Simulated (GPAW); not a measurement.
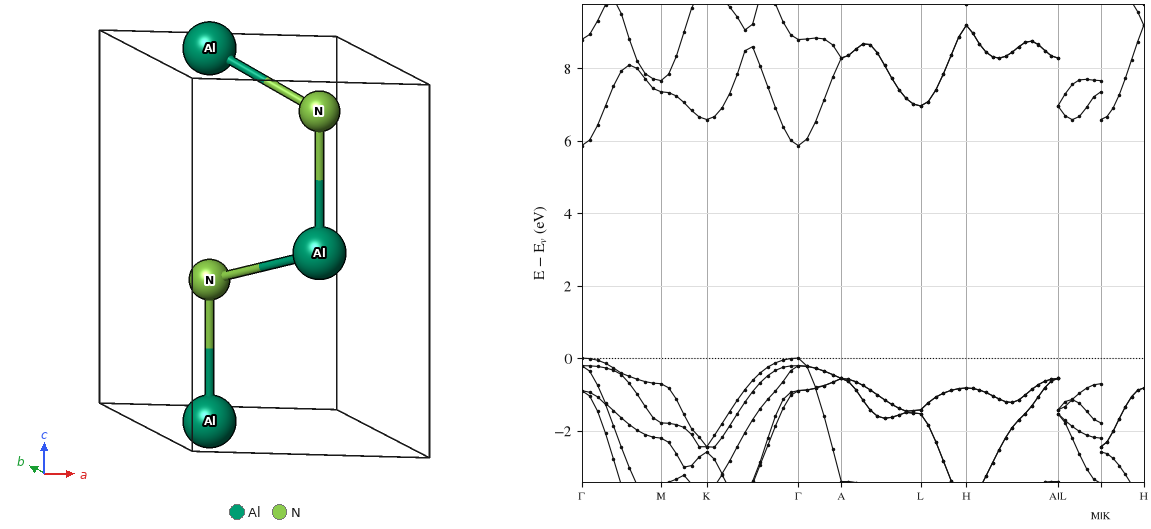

Band structure, beside the structure. Energies are counted from the top of the valence band.

Calculation on wurtzite AlN, space group P6_3mc (No. 186), 4 atoms in the cell; a = 3.113 Å, c = 4.981 Å (hexagonal axes).

Level of theory: TASK, GPAW PAW data sets (gpaw-data 1.2.1), no spin polarisation, no spin-orbit coupling, 7×7×4 k mesh, 800 eV cutoff; code GPAW.

**What does the band structure say about the gap?**

An insulator. The gap along this path is 5.87 eV and direct: both edges lie at Γ.

**How much do the top valence band and the lowest conduction band disperse along the path?**

The top valence band spans 2.4 eV and the lowest conduction band 3.3 eV.

**How many bands meet at the valence-band top?**

The top valence level at Γ is a single band, not degenerate (spin aside).

**What are the direct gaps at H, A and M?**

The direct gaps are 10.02 eV at H, 8.85 eV at A and 8.06 eV at M.

The PAW data sets were made with another functional. The cell is at 10 GPa in this functional.

The TASK band structure behind this (4 atoms in its input) took 2 min of wall time on one thread of AMD EPYC 9R14 (Zen 4). The host was shared, so the time is rough.
